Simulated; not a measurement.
Al: geometry relaxation (part 2 of 2)

The same run, continued: Al (slab, 16 atoms in the cell); DFT PBE, scalar-relativistic, plane waves, PAW, no spin polarisation; cutoff 420 eV, 3×3×1 k-mesh, Gaussian smearing of 0.1 eV. The structure derives from an entry of the Crystallography Open Database. The input holds or restrains some coordinates. It belongs to a series of runs on one base structure; here: clean slab, lower planes held.

Geometry of the input (Å; fractional positions):
```
5.7143  0.0000  0.0000
0.0000  5.7143  0.0000
0.0000  0.0000  22.0609
Al 0.2500  0.2500  0.3626
Al 0.2500  0.7500  0.3626
Al 0.7500  0.2500  0.3626
Al 0.7500  0.7500  0.3626
Al 0.5000  0.5000  0.4542
Al 0.5000  0.0000  0.4542
Al 0.0000  0.5000  0.4542
Al 0.0000  0.0000  0.4542
Al 0.7500  0.7500  0.5458
Al 0.7500  0.2500  0.5458
Al 0.2500  0.7500  0.5458
Al 0.2500  0.2500  0.5458
Al 0.0000  0.0000  0.6374
Al 0.0000  0.5000  0.6374
Al 0.5000  0.0000  0.6374
Al 0.5000  0.5000  0.6374
```

```
SCF converged after 6 iterations
Free energy (F): -8596.463843 eV
Harris-Foulkes:  -8596.463843 eV  (|F-HF|=2.41e-8)
Internal energy: -8596.416283 eV  (E = F + TS)
E sigma→0 (E₀):  -8596.440063 eV
Entropy (-TS):   -0.047560 eV (-2.972 meV/atom)
Fermi energy:    0.296635 eV
Dipole field:    D = -0.000588 V/Å  (p = -0.002341 e·Å, saw-weighted, corrected)
Work function:   Φ+ = 4.2363 eV   Φ− = 4.2233 eV
Levels:          The Fermi level and band energies are counted from a zero that moves with the ramp; work functions are not
--- Per-component energies (eV) ---
  E_band       = -182.210178
  E_kinetic    = 344.301968
  E_local      = -9231.969377  (includes V_loc(G=0)·N_el)
  E_nonlocal   = 168.332712
  E_hartree    = 4521.652093
  E_xc         = -624.415046
  E_vxc        = -447.990682  (∫ρ·V_xc dr)
  E_paw        = -7476.807043  (= ΣΔE_a)
  E_vpaw       = -58.186535  (= ΣTr[D̂ρ^β])
  E_aug_tail   = -0.000034  (compensation charges beyond the density's cutoff)
  E_efield     = 0.000001  (sawtooth field / dipole correction)
  E_vefield    = 0.000312  (∫n·V_field dr)
  E_ewald      = 3702.488444
  E_smearing   = -0.047560  (= −TS)
  E_closure    = 0.000000  (closes the sum)
  Σ components = -8596.463843   (vs F -8596.463843, Δ=0.00e0)
--- Forces (eV/Å), atoms counted from 1 ---
  atom   1  Al    -0.00000000     0.00000000     0.12874521
  atom   2  Al    -0.00000000    -0.00000000     0.12874521
  atom   3  Al    -0.00000000    -0.00000000     0.12874521
  atom   4  Al    -0.00000000     0.00000000     0.12874521
  atom   5  Al    -0.00000000     0.00000000    -0.13434737
  atom   6  Al    -0.00000000     0.00000000    -0.13434737
  atom   7  Al    -0.00000000    -0.00000000    -0.13434737
  atom   8  Al    -0.00000000    -0.00000000    -0.13434737
  atom   9  Al    -0.00000000    -0.00000000    -0.00240801
  atom  10  Al    -0.00000000     0.00000000    -0.00240801
  atom  11  Al    -0.00000000    -0.00000000    -0.00240801
  atom  12  Al    -0.00000000    -0.00000000    -0.00240801
  atom  13  Al    -0.00000000     0.00000000     0.00798443
  atom  14  Al    -0.00000000     0.00000000     0.00798443
  atom  15  Al    -0.00000000    -0.00000000     0.00798443
  atom  16  Al    -0.00000000    -0.00000000     0.00798443
  max |Σ_I F_I| component: 1.03e-4 eV/Å
--- Band table (eV) ---
  k-point 0: bands = ["-10.3387", "-9.0111", "-6.8196", "-5.8994", "-5.8994", "-5.8854", "-5.8854", "-4.6007", "-4.6007", "-4.5887", "-4.5887", "-4.0152", "-2.4726", "-2.4726", "-2.4557", "-2.4557", "-2.1675", "-2.1675", "-1.6926", "-0.9580", "-0.9580", "-0.8470", "-0.8081", "0.2939", "0.2939", "0.3045", "0.3045", "0.5371", "0.5739", "1.1191", "1.1191", "1.7293", "2.5732", "2.6072", "2.6301", "2.6301", "2.6482", "2.6482", "3.6677", "3.7719"]
  k-point 1: bands = ["-9.8376", "-8.5139", "-8.3446", "-7.0330", "-6.3277", "-5.4162", "-5.4018", "-4.8628", "-4.1213", "-4.1086", "-3.9893", "-3.9752", "-3.5265", "-2.7112", "-2.6978", "-2.5334", "-2.0720", "-1.9980", "-1.9817", "-1.2686", "-1.2276", "-0.6025", "-0.5889", "0.1693", "0.7576", "0.7683", "0.8717", "1.5934", "1.8453", "1.8684", "2.1645", "2.1800", "2.2870", "2.8794", "3.0848", "3.1031", "3.1641", "3.1857", "3.6755", "3.6969"]
  k-point 2: bands = ["-9.3381", "-8.0184", "-7.8505", "-7.8505", "-6.5427", "-6.5427", "-6.3803", "-5.8373", "-5.0847", "-4.3776", "-4.3776", "-3.0400", "-2.9357", "-2.0815", "-2.0815", "-1.5908", "-1.5908", "-1.2464", "-0.8217", "-0.8217", "-0.7624", "-0.2372", "-0.0374", "0.2371", "0.6311", "0.6311", "1.3079", "1.3079", "1.4256", "1.5245", "2.0393", "2.0835", "2.4659", "2.7293", "3.2917", "3.5887", "3.6295", "3.6295", "4.1003", "4.1003"]
--- Relaxed structure (3 steps of the walk, 3 accepted, 0 SCFs on fresh bases) ---
  F+E_penalty+E_count = -8596.46384313 eV   max|allowed force component| = 7.984e-3 eV/Å
  atoms:
    - { symbol: Al, position: [0.25, 0.25, 0.36263198259999996] }
    - { symbol: Al, position: [0.25, 0.75, 0.36263198259999996] }
    - { symbol: Al, position: [0.75, 0.25, 0.36263198259999996] }
    - { symbol: Al, position: [0.75, 0.75, 0.36263198259999996] }
    - { symbol: Al, position: [0.5, 0.5, 0.4542106608999999] }
    - { symbol: Al, position: [0.5, 0.0, 0.4542106608999999] }
    - { symbol: Al, position: [0.0, 0.5, 0.4542106608999999] }
    - { symbol: Al, position: [0.0, 0.0, 0.4542106608999999] }
    - { symbol: Al, position: [0.75, 0.75, 0.547751981166193] }
    - { symbol: Al, position: [0.75, 0.25, 0.5477519811661931] }
    - { symbol: Al, position: [0.25, 0.75, 0.547751981166193] }
    - { symbol: Al, position: [0.25, 0.25, 0.5477519811661931] }
    - { symbol: Al, position: [2.6330994876198132e-37, 0.0, 0.6374039223774258] }
    - { symbol: Al, position: [2.6330994876198132e-37, 0.5, 0.6374039223774258] }
    - { symbol: Al, position: [0.5, 0.0, 0.6374039223774258] }
    - { symbol: Al, position: [0.5, 0.5, 0.6374039223774258] }
```

**Trajectory as extended XYZ (Å, eV, eV/Å), 3 frames, from step=1 to step=3**
```
16
Lattice="5.7143 0.0000 0.0000 0.0000 5.7143 0.0000 0.0000 0.0000 22.0609" Properties=species:S:1:pos:R:3:forces:R:3 step=1 energy=-8596.44273
Al    1.4286    1.4286    8.0000    0.0000   0.0000   0.1364
Al    1.4286    4.2857    8.0000    0.0000   0.0000   0.1364
Al    4.2857    1.4286    8.0000    0.0000   0.0000   0.1364
Al    4.2857    4.2857    8.0000    0.0000   0.0000   0.1364
Al    2.8572    2.8572   10.0203    0.0000   0.0000  -0.2480
Al    2.8572    0.0000   10.0203    0.0000   0.0000  -0.2480
Al    0.0000    2.8572   10.0203    0.0000   0.0000  -0.2480
Al    0.0000    0.0000   10.0203    0.0000   0.0000  -0.2480
Al    4.2857    4.2857   12.0406    0.0000   0.0000   0.2480
Al    4.2857    1.4286   12.0406    0.0000   0.0000   0.2480
Al    1.4286    4.2857   12.0406    0.0000   0.0000   0.2480
Al    1.4286    1.4286   12.0406    0.0000   0.0000   0.2480
Al    0.0000    0.0000   14.0609    0.0000   0.0000  -0.1364
Al    0.0000    2.8572   14.0609    0.0000   0.0000  -0.1364
Al    2.8572    0.0000   14.0609    0.0000   0.0000  -0.1364
Al    2.8572    2.8572   14.0609    0.0000   0.0000  -0.1364
16
Lattice="5.7143 0.0000 0.0000 0.0000 5.7143 0.0000 0.0000 0.0000 22.0609" Properties=species:S:1:pos:R:3:forces:R:3 step=2 energy=-8596.45878
Al    1.4286    1.4286    8.0000    0.0000   0.0000   0.1262
Al    1.4286    4.2857    8.0000    0.0000   0.0000   0.1262
Al    4.2857    1.4286    8.0000    0.0000   0.0000   0.1262
Al    4.2857    4.2857    8.0000    0.0000   0.0000   0.1262
Al    2.8572    2.8572   10.0203    0.0000   0.0000  -0.1057
Al    2.8572    0.0000   10.0203    0.0000   0.0000  -0.1057
Al    0.0000    2.8572   10.0203    0.0000   0.0000  -0.1057
Al    0.0000    0.0000   10.0203    0.0000   0.0000  -0.1057
Al    4.2857    4.2857   12.0941    0.0000   0.0000  -0.1129
Al    4.2857    1.4286   12.0941    0.0000   0.0000  -0.1129
Al    1.4286    4.2857   12.0941    0.0000   0.0000  -0.1129
Al    1.4286    1.4286   12.0941    0.0000   0.0000  -0.1129
Al    0.0000    0.0000   14.0480    0.0000   0.0000   0.0925
Al    0.0000    2.8572   14.0480    0.0000   0.0000   0.0925
Al    2.8572    0.0000   14.0480    0.0000   0.0000   0.0925
Al    2.8572    2.8572   14.0480    0.0000   0.0000   0.0925
16
Lattice="5.7143 0.0000 0.0000 0.0000 5.7143 0.0000 0.0000 0.0000 22.0609" Properties=species:S:1:pos:R:3:forces:R:3 step=3 energy=-8596.46384
Al    1.4286    1.4286    8.0000    0.0000   0.0000   0.1287
Al    1.4286    4.2857    8.0000    0.0000   0.0000   0.1287
Al    4.2857    1.4286    8.0000    0.0000   0.0000   0.1287
Al    4.2857    4.2857    8.0000    0.0000   0.0000   0.1287
Al    2.8572    2.8572   10.0203    0.0000   0.0000  -0.1343
Al    2.8572    0.0000   10.0203    0.0000   0.0000  -0.1343
Al    0.0000    2.8572   10.0203    0.0000   0.0000  -0.1343
Al    0.0000    0.0000   10.0203    0.0000   0.0000  -0.1343
Al    4.2857    4.2857   12.0839    0.0000   0.0000  -0.0024
Al    4.2857    1.4286   12.0839    0.0000   0.0000  -0.0024
Al    1.4286    4.2857   12.0839    0.0000   0.0000  -0.0024
Al    1.4286    1.4286   12.0839    0.0000   0.0000  -0.0024
Al    0.0000    0.0000   14.0617    0.0000   0.0000   0.0080
Al    0.0000    2.8572   14.0617    0.0000   0.0000   0.0080
Al    2.8572    0.0000   14.0617    0.0000   0.0000   0.0080
Al    2.8572    2.8572   14.0617    0.0000   0.0000   0.0080
```

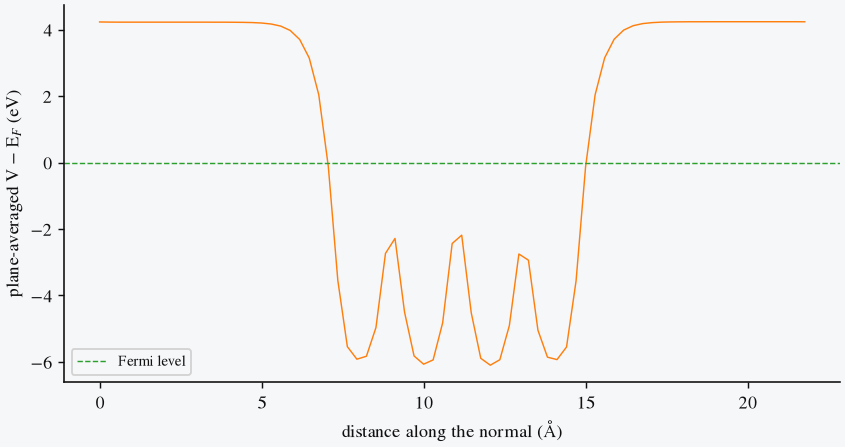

Plane average of the electrostatic potential energy of an electron across the cell, from the Fermi level. The vacuum level lies 4.24 eV above the Fermi level.

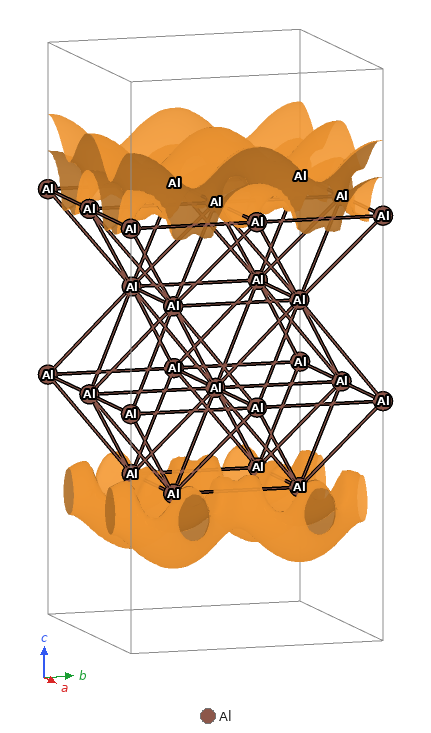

Isosurface of the ELF at 0.7 (orange), seen slightly off an axis. Core shells and regions of very low density are left out. Sticks mark near contacts. Counts are for one cell; the picture repeats the cell along the surface. Along the contacts the grid gives the following. Al–Al (2.83 Å): the ELF peaks at about 0.65 between the atoms. Al–Al (2.89 Å): the ELF is about 0.60 at the midpoint (nearly free electrons, as in a simple metal). The plotted fields are those of the smooth pseudo-waves, so they aren't physical inside the PAW spheres.

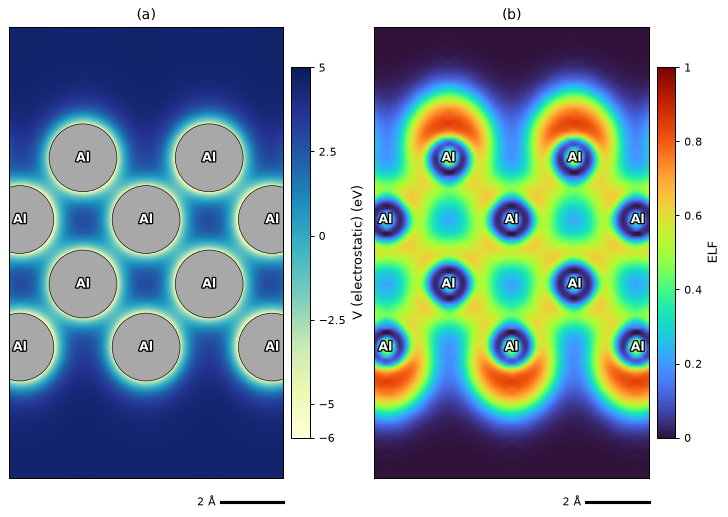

(a) electrostatic potential (local pseudopotential plus Hartree) felt by an electron; (b) electron localisation function on the (11̄0) plane of the calculation cell, a cut from vacuum to vacuum. Grey discs, where drawn, cover atomic cores. Atoms in the plane: Al. Al–Al (2.83 Å): the ELF peaks at about 0.65 between the atoms. Al–Al (2.89 Å): the ELF is about 0.60 at the midpoint, which marks nearly free electrons, as in a simple metal.

**Key numbers**

| quantity | value |
| --- | --- |
| outcome | converged under the restraints of the input |
| electrons treated | 48 |
| free energy | −8596.4638 eV |
| work function, top face | 4.24 eV |
| work function, bottom face | 4.22 eV |
| Fermi energy | 0.297 eV |
| gap on the k-point mesh | none (metallic) |
| final volume | 720.36 Å³ |
| work function (upper face) | 4.24 eV |
| largest force (length of the vector) at the end, held atoms and coordinates included | 0.134 eV/Å |
| wall time | 14 s (CPU time 28 s) |
| peak memory | 0.7 GiB |

Hardware used: 2 threads of Arm Neoverse V1. The host was shared with other jobs. The program was a development build.
